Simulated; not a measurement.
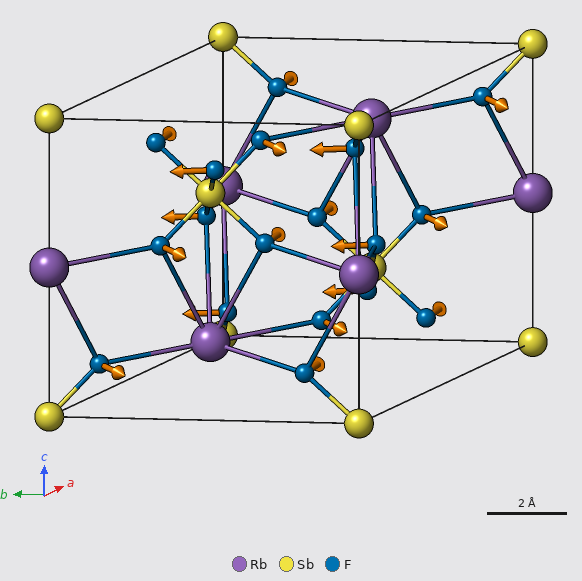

One vibrational mode of crystalline RbSbF6 at the zone centre. The orange arrows give the relative displacements of the atoms. The picture is a ball-and-stick view of the conventional cell (3 times the calculation's cell), seen from a free direction. Lengths and directions refer to the drawn axes.

Computed with DFT PBE, scalar-relativistic, plane waves, PAW. (plane-wave cutoff 420 eV; k-point mesh 6 × 6 × 6; occupations gaussian; smearing width 0.05 eV; no spin polarisation)

Frequencies are those without the non-analytic (LO–TO) term.

Question: Describe the mode and give its frequency.

Answer: This is the A_u mode at 170 cm⁻¹, optical level 5 of 14, counted from below, infrared-active by symmetry. The Rb and Sb atoms hardly move; atoms of one kind move against one another, with no net shift of their sublattice; it mainly bends the F–Rb, F–Sb bonds.

The PBE phonon run behind this took 4.2 min of wall time on 2 threads of AMD EPYC 7R43 (Zen 3), with a peak memory of 0.84 GiB. The host was shared, and the program was a development build.
